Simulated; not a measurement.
Geometry relaxation, with input and output: Zn$_{8}$Se$_{4}$S$_{3}$ (charge +2) (part 2 of 2)

Zn$_{8}$Se$_{4}$S$_{3}$ (defect cell, 15 atoms in the cell, total charge +2); DFT PBE, scalar-relativistic, plane waves, PAW, no spin polarisation; cutoff 420 eV, 3×3×3 k-mesh, Gaussian smearing of 0.01 eV. The structure derives from a Materials Project entry. It belongs to a series of runs on one base structure; here: S vacancy (site b), charge +2, atoms relaxed at the host's cell.

Geometry of the input (Å; fractional positions):
```
0.0000  -7.9006  0.0000
7.9006  0.0000  0.0000
-3.9503  3.9503  5.5867
Zn 0.8789  0.6334  0.7668
Zn 0.3880  0.6334  0.7668
Zn 0.8473  0.1214  0.7428
Zn 0.3955  0.1214  0.7428
Zn 0.3786  0.6527  0.2572
Zn 0.8666  0.6211  0.2332
Zn 0.3786  0.1045  0.2572
Zn 0.8666  0.1120  0.2332
Se 0.7530  0.2530  0.5000
Se 0.2470  0.2530  0.5000
Se 0.7530  0.7470  0.5000
Se 0.2470  0.7470  0.5000
S  0.7543  0.2543  0.0086
S  0.2457  0.7457  -0.0086
S  0.7500  0.7500  0.0000
```

**Output, continued**
```
  k-point 0: bands = ["-41.3257", "-41.3256", "-41.3256", "-41.3255", "-41.3217", "-41.3217", "-41.3217", "-41.3216", "-41.3034", "-41.3032", "-41.3032", "-41.3029", "-41.2873", "-41.2873", "-41.2873", "-41.2872", "-41.2830", "-41.2829", "-41.2829", "-41.2828", "-7.6930", "-7.0478", "-6.9424", "-6.9424", "-6.7986", "-6.7238", "-6.6468", "-1.1469", "-1.1361", "-1.1361", "-1.1072", "-1.0657", "-1.0512", "-1.0512", "-1.0428", "-1.0182", "-0.9897", "-0.9897", "-0.9364", "-0.9342", "-0.9342", "-0.9314", "-0.7632", "-0.7632", "-0.7624", "-0.7518", "-0.7456", "-0.7316", "-0.7316", "-0.7149", "-0.5943", "-0.5910", "-0.5910", "-0.4814", "-0.4814", "-0.4801", "-0.3961", "-0.3927", "-0.3635", "-0.3635", "-0.3587", "-0.3355", "-0.3355", "-0.3230", "-0.3070", "-0.2941", "-0.2767", "-0.1486", "0.4283", "0.4283", "0.5871", "1.4170", "1.4170", "1.4360", "3.3198", "3.3198", "3.4600", "3.5265", "3.5265", "3.5791", "4.1336", "4.5828", "4.6180", "4.6180", "5.0623", "5.1453", "5.1994", "5.1994", "6.4863", "6.7618", "8.2154", "8.2337", "8.4455", "8.4455", "9.0860", "9.1474", "9.1474", "9.2509", "9.4379", "11.3184", "11.5466", "11.5466", "11.9278", "11.9278", "11.9696", "12.0570"]
  k-point 1: bands = ["-41.3257", "-41.3256", "-41.3256", "-41.3255", "-41.3217", "-41.3217", "-41.3217", "-41.3216", "-41.3034", "-41.3032", "-41.3032", "-41.3029", "-41.2873", "-41.2873", "-41.2873", "-41.2872", "-41.2830", "-41.2829", "-41.2829", "-41.2828", "-7.4786", "-7.0685", "-6.9921", "-6.9553", "-6.9553", "-6.7980", "-6.6431", "-1.1749", "-1.1182", "-1.0828", "-1.0828", "-1.0716", "-1.0385", "-1.0385", "-1.0369", "-1.0097", "-0.9928", "-0.9928", "-0.9340", "-0.9340", "-0.9315", "-0.9224", "-0.8264", "-0.7802", "-0.7802", "-0.7573", "-0.7525", "-0.7408", "-0.7408", "-0.7272", "-0.6293", "-0.6128", "-0.6128", "-0.6042", "-0.5479", "-0.5451", "-0.5451", "-0.4373", "-0.4348", "-0.4348", "-0.3932", "-0.3808", "-0.3742", "-0.3701", "-0.3701", "-0.2101", "-0.1690", "0.6422", "0.9220", "0.9220", "1.3461", "1.7200", "1.7200", "1.7542", "2.8311", "2.9448", "2.9448", "3.0136", "3.2266", "3.5736", "3.6181", "3.6181", "3.8826", "3.8826", "4.5335", "4.7028", "4.7028", "5.0464", "7.4605", "8.2458", "9.0891", "9.1665", "9.2052", "9.2052", "9.5015", "10.0051", "10.0974", "10.0974", "10.5578", "10.7403", "10.9636", "11.2994", "11.2994", "12.2512", "12.2512", "12.3182"]
  k-point 2: bands = ["-41.3257", "-41.3256", "-41.3256", "-41.3255", "-41.3217", "-41.3217", "-41.3216", "-41.3216", "-41.3033", "-41.3032", "-41.3031", "-41.3030", "-41.2873", "-41.2873", "-41.2873", "-41.2872", "-41.2829", "-41.2829", "-41.2829", "-41.2828", "-7.5351", "-7.1696", "-6.9409", "-6.8752", "-6.8296", "-6.7895", "-6.7279", "-1.1380", "-1.1243", "-1.1057", "-1.1055", "-1.0627", "-1.0612", "-1.0510", "-1.0312", "-1.0107", "-0.9937", "-0.9865", "-0.9428", "-0.9336", "-0.9250", "-0.9248", "-0.8239", "-0.7846", "-0.7800", "-0.7531", "-0.7414", "-0.7402", "-0.7340", "-0.7238", "-0.6278", "-0.6207", "-0.6198", "-0.6114", "-0.5102", "-0.5094", "-0.4940", "-0.4178", "-0.4151", "-0.3831", "-0.3816", "-0.3668", "-0.3506", "-0.3234", "-0.3083", "-0.2910", "-0.2610", "0.2979", "0.7995", "0.8914", "1.0427", "1.6006", "1.7063", "1.7677", "2.8719", "3.0060", "3.0443", "3.4374", "3.5468", "3.6221", "3.6372", "3.7067", "3.7795", "4.3336", "4.3747", "4.7633", "4.9911", "5.0633", "7.1895", "7.7793", "8.3203", "8.9313", "9.2823", "9.3077", "9.4631", "9.4755", "9.6602", "10.2916", "10.4448", "10.5184", "11.5086", "11.5983", "11.7250", "11.7861", "11.9197", "12.0628"]
  k-point 5: bands = ["-41.3257", "-41.3256", "-41.3256", "-41.3255", "-41.3217", "-41.3217", "-41.3217", "-41.3216", "-41.3033", "-41.3032", "-41.3032", "-41.3030", "-41.2873", "-41.2873", "-41.2873", "-41.2873", "-41.2829", "-41.2829", "-41.2829", "-41.2828", "-7.4842", "-7.0589", "-6.9877", "-6.9621", "-6.9543", "-6.7451", "-6.7005", "-1.1469", "-1.1191", "-1.1118", "-1.0868", "-1.0747", "-1.0468", "-1.0439", "-1.0359", "-1.0085", "-0.9884", "-0.9808", "-0.9431", "-0.9331", "-0.9263", "-0.9223", "-0.8359", "-0.7821", "-0.7632", "-0.7538", "-0.7405", "-0.7402", "-0.7362", "-0.7297", "-0.6363", "-0.6277", "-0.6136", "-0.6035", "-0.5799", "-0.5346", "-0.5192", "-0.4395", "-0.4368", "-0.4309", "-0.3924", "-0.3817", "-0.3741", "-0.3663", "-0.3484", "-0.2022", "-0.1804", "0.6349", "0.8990", "0.9547", "1.1313", "1.6918", "1.8185", "1.8352", "2.8695", "2.9733", "3.0269", "3.1128", "3.2409", "3.5332", "3.5978", "3.7683", "3.9936", "4.0546", "4.2272", "4.5965", "4.6689", "4.7161", "7.3984", "8.3535", "9.0841", "9.1198", "9.2263", "9.2650", "9.5714", "9.8108", "10.0957", "10.1765", "10.6253", "10.7236", "11.1275", "11.1982", "11.4871", "12.0420", "12.2671", "12.4112"]
--- Relaxed structure (4 steps of the walk, 4 accepted, 0 SCFs on fresh bases) ---
  F+E_penalty+E_count = -51156.57941822 eV   max|allowed force component| = 1.148e-2 eV/Å
  atoms:
    - { symbol: Zn, position: [0.8789501763313416, 0.6361545663781694, 0.772309132756339] }
    - { symbol: Zn, position: [0.39335895642499724, 0.6361545663781694, 0.7723091327563387] }
    - { symbol: Zn, position: [0.8092353406842148, 0.10707224299290072, 0.7141444859858014] }
    - { symbol: Zn, position: [0.40490914530158684, 0.10707224299290069, 0.7141444859858014] }
    - { symbol: Zn, position: [0.39292775700709937, 0.6907646593157855, 0.28585551401419856] }
    - { symbol: Zn, position: [0.8638454336218307, 0.6210498236686585, 0.2276908672436615] }
    - { symbol: Zn, position: [0.39292775700709937, 0.09509085469841323, 0.2858555140141986] }
    - { symbol: Zn, position: [0.8638454336218307, 0.1066410435750029, 0.2276908672436615] }
    - { symbol: Se, position: [0.7569348913631967, 0.2569348913631965, 0.5000000000000001] }
    - { symbol: Se, position: [0.24306510863680358, 0.25693489136319647, 0.5000000000000001] }
    - { symbol: Se, position: [0.7569348913631967, 0.7430651086368035, 0.5000000000000001] }
    - { symbol: Se, position: [0.2430651086368036, 0.7430651086368035, 0.5000000000000001] }
    - { symbol: S, position: [0.7545932428424558, 0.25459324284245566, 0.009186485684911337] }
    - { symbol: S, position: [0.24540675715754437, 0.7454067571575442, -0.009186485684911337] }
    - { symbol: S, position: [0.75, 0.75, -5.175186678426114e-20] }
```

**Trajectory as extended XYZ (Å, eV, eV/Å), 4 frames, from step=1 to step=4**
```
15
Lattice="0.0000 -7.9006 0.0000 7.9006 0.0000 0.0000 -3.9503 3.9503 5.5867" Properties=species:S:1:pos:R:3:forces:R:3 step=1 energy=-51156.03763
Zn    1.9751   -3.9143    4.2841    0.0000   0.1348   0.0638
Zn    1.9751   -0.0360    4.2841    0.0000  -0.1348   0.0638
Zn   -1.9751   -3.7600    4.1495    0.0000   0.7615  -0.5415
Zn   -1.9751   -0.1903    4.1495    0.0000  -0.7615  -0.5415
Zn    4.1405   -1.9751    1.4372    0.7615   0.0000   0.5415
Zn    3.9863   -5.9254    1.3025    0.1348   0.0000  -0.0638
Zn   -0.1903   -1.9751    1.4372   -0.7615   0.0000   0.5415
Zn   -0.0360   -5.9254    1.3025   -0.1348   0.0000  -0.0638
Se    0.0238   -3.9740    2.7933    0.1504  -0.1504   0.0000
Se    0.0238    0.0238    2.7933    0.1504   0.1504   0.0000
Se    3.9265   -3.9740    2.7933   -0.1504  -0.1504   0.0000
Se    3.9265    0.0238    2.7933   -0.1504   0.1504   0.0000
S     1.9751   -5.9254    0.0478    0.0000   0.0000   0.1594
S     5.9254   -1.9751   -0.0478    0.0000   0.0000  -0.1594
S     5.9254   -5.9254    0.0000    0.0000   0.0000   0.0000
15
Lattice="0.0000 -7.9006 0.0000 7.9006 0.0000 0.0000 -3.9503 3.9503 5.5867" Properties=species:S:1:pos:R:3:forces:R:3 step=2 energy=-51156.54491
Zn    1.9751   -3.9051    4.2962    0.0000   0.1600   0.1503
Zn    1.9751   -0.0452    4.2962    0.0000  -0.1600   0.1503
Zn   -1.9751   -3.6101    4.0246    0.0000   0.1805  -0.1207
Zn   -1.9751   -0.3402    4.0246    0.0000  -0.1805  -0.1207
Zn    4.2905   -1.9751    1.5620    0.1805   0.0000   0.1207
Zn    3.9955   -5.9254    1.2904    0.1600   0.0000  -0.1503
Zn   -0.3402   -1.9751    1.5620   -0.1805   0.0000   0.1207
Zn   -0.0452   -5.9254    1.2904   -0.1600   0.0000  -0.1503
Se    0.0560   -4.0063    2.7933   -0.1091   0.1091   0.0000
Se    0.0560    0.0560    2.7933   -0.1091  -0.1091   0.0000
Se    3.8943   -4.0063    2.7933    0.1091   0.1091   0.0000
Se    3.8943    0.0560    2.7933    0.1091  -0.1091   0.0000
S     1.9751   -5.9254    0.0673    0.0000   0.0000  -0.1510
S     5.9254   -1.9751   -0.0673    0.0000   0.0000   0.1510
S     5.9254   -5.9254    0.0000    0.0000   0.0000   0.0000
15
Lattice="0.0000 -7.9006 0.0000 7.9006 0.0000 0.0000 -3.9503 3.9503 5.5867" Properties=species:S:1:pos:R:3:forces:R:3 step=3 energy=-51156.57695
Zn    1.9751   -3.8961    4.3098    0.0000   0.0542   0.0587
Zn    1.9751   -0.0542    4.3098    0.0000  -0.0542   0.0587
Zn   -1.9751   -3.5642    3.9851    0.0000  -0.0362   0.0325
Zn   -1.9751   -0.3860    3.9851    0.0000   0.0362   0.0325
Zn    4.3363   -1.9751    1.6016   -0.0362   0.0000  -0.0325
Zn    4.0045   -5.9254    1.2768    0.0542   0.0000  -0.0587
Zn   -0.3860   -1.9751    1.6016    0.0362   0.0000  -0.0325
Zn   -0.0542   -5.9254    1.2768   -0.0542   0.0000  -0.0587
Se    0.0559   -4.0062    2.7933   -0.0319   0.0319   0.0000
Se    0.0559    0.0559    2.7933   -0.0319  -0.0319   0.0000
Se    3.8944   -4.0062    2.7933    0.0319   0.0319   0.0000
Se    3.8944    0.0559    2.7933    0.0319  -0.0319   0.0000
S     1.9751   -5.9254    0.0567    0.0000   0.0000  -0.0544
S     5.9254   -1.9751   -0.0567    0.0000   0.0000   0.0544
S     5.9254   -5.9254    0.0000    0.0000   0.0000   0.0000
15
Lattice="0.0000 -7.9006 0.0000 7.9006 0.0000 0.0000 -3.9503 3.9503 5.5867" Properties=species:S:1:pos:R:3:forces:R:3 step=4 energy=-51156.57942
Zn    1.9751   -3.8934    4.3146    0.0000   0.0048   0.0115
Zn    1.9751   -0.0569    4.3146    0.0000  -0.0048   0.0115
Zn   -1.9751   -3.5723    3.9897    0.0000  -0.0077  -0.0012
Zn   -1.9751   -0.3779    3.9897    0.0000   0.0077  -0.0012
Zn    4.3282   -1.9751    1.5970   -0.0077   0.0000   0.0012
Zn    4.0072   -5.9254    1.2720    0.0048   0.0000  -0.0115
Zn   -0.3779   -1.9751    1.5970    0.0077   0.0000   0.0012
Zn   -0.0569   -5.9254    1.2720   -0.0048   0.0000  -0.0115
Se    0.0548   -4.0051    2.7933   -0.0042   0.0042   0.0000
Se    0.0548    0.0548    2.7933   -0.0042  -0.0042   0.0000
Se    3.8955   -4.0051    2.7933    0.0042   0.0042   0.0000
Se    3.8955    0.0548    2.7933    0.0042  -0.0042   0.0000
S     1.9751   -5.9254    0.0513    0.0000   0.0000  -0.0043
S     5.9254   -1.9751   -0.0513    0.0000   0.0000   0.0043
S     5.9254   -5.9254    0.0000    0.0000   0.0000   0.0000
```

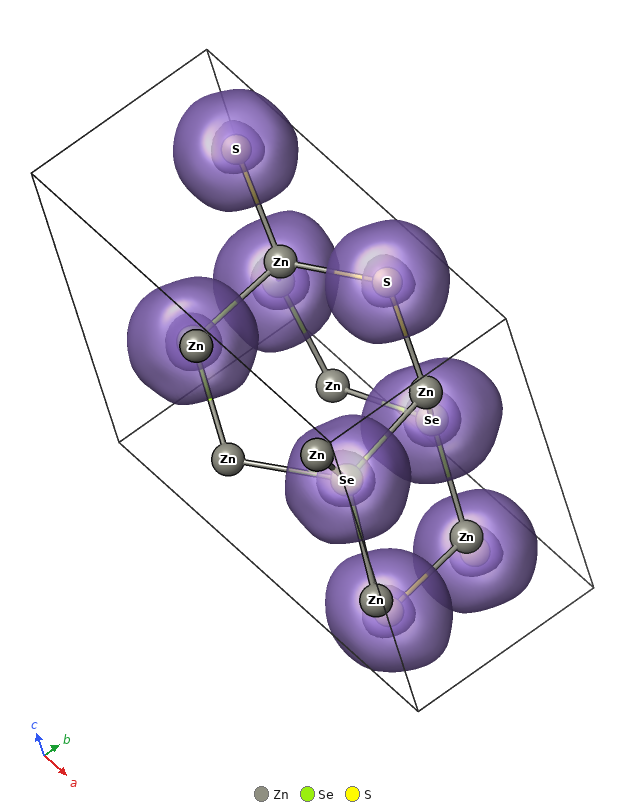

*Isosurface of the ELF at 0.65 (purple), seen slightly off an axis. Core shells and regions of very low density are left out. Sticks mark near contacts. The outline is the calculation cell.*

Profiles from the grid: Zn–S (2.30 Å): the ELF is about 0.60 at the midpoint. Zn–Se (2.40 Å): the ELF is about 0.60 at the midpoint. In a PAW calculation such maps are meaningful between the atoms, not at the nuclei.

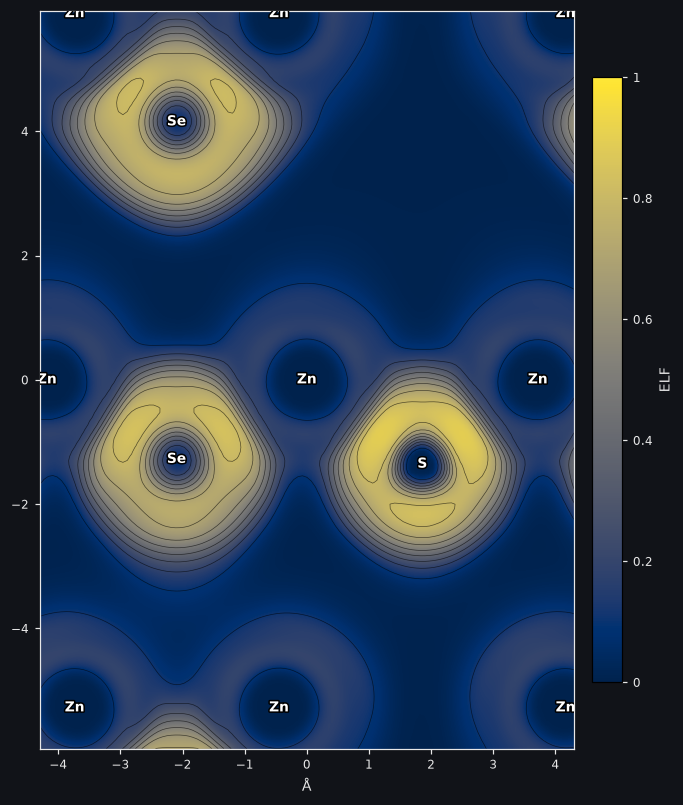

*Electron localisation function on the (110) plane of the calculation cell.*

The section cuts through Zn, Se and S sites. Zn–S (2.30 Å): the ELF is about 0.60 at the midpoint. Zn–Se (2.40 Å): the ELF is about 0.60 at the midpoint. Zn–Se (2.45 Å): the ELF is about 0.60 at the midpoint.

**Key numbers**

```csv
quantity,value
outcome,converged
electrons treated,176
free energy,−51156.5794 eV
Fermi energy,5.843 eV
gap on the k-point mesh,1.29 eV
final volume,348.71 Å³
largest force (length of the vector) at the end,0.012 eV/Å
wall time,35 s (CPU time 2.3 min)
peak memory,1.1 GiB
```

Hardware used: 4 threads of Arm Neoverse V2. The machine was shared, and the program was a development build.
